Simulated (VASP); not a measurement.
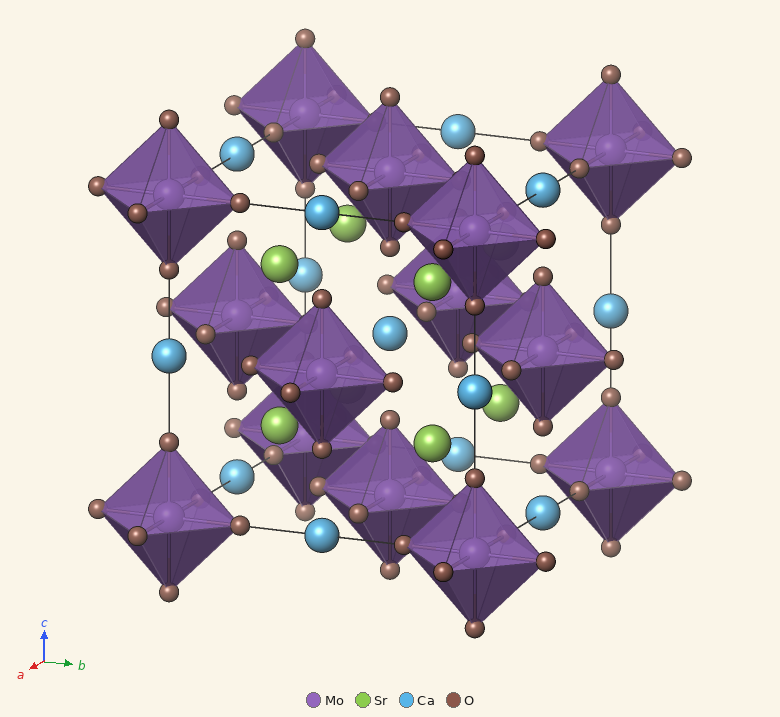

Polyhedra are drawn about Mo (bonds: Mo–O below 2.2 Å); other atoms are plain spheres.

The compound is Sr₂CaMoO₆ (space group Fm-3m, No. 225), taken as a cell listed in the Materials Project, as set up for an electronic-structure calculation.

Sharing among the drawn polyhedra:

| site | polyhedron | corner-sharing neighbours | edge-sharing | face-sharing | bond (Å) |
| --- | --- | --- | --- | --- | --- |
| Mo | MoO6 octahedron | 0 | 0 | 0 | 1.94 |

The octahedra are isolated from each other. Their corner atoms also have Ca and Sr as close neighbours (those links are not drawn).

Cost: the PBE single point behind this (10 atoms in its input) took 3.1 min of wall time on one MPI rank of Intel Xeon Platinum 8375C (Ice Lake). Launch command: `mpirun -np 1 vasp_std > vasp.out`. The host was shared, so the time is rough.
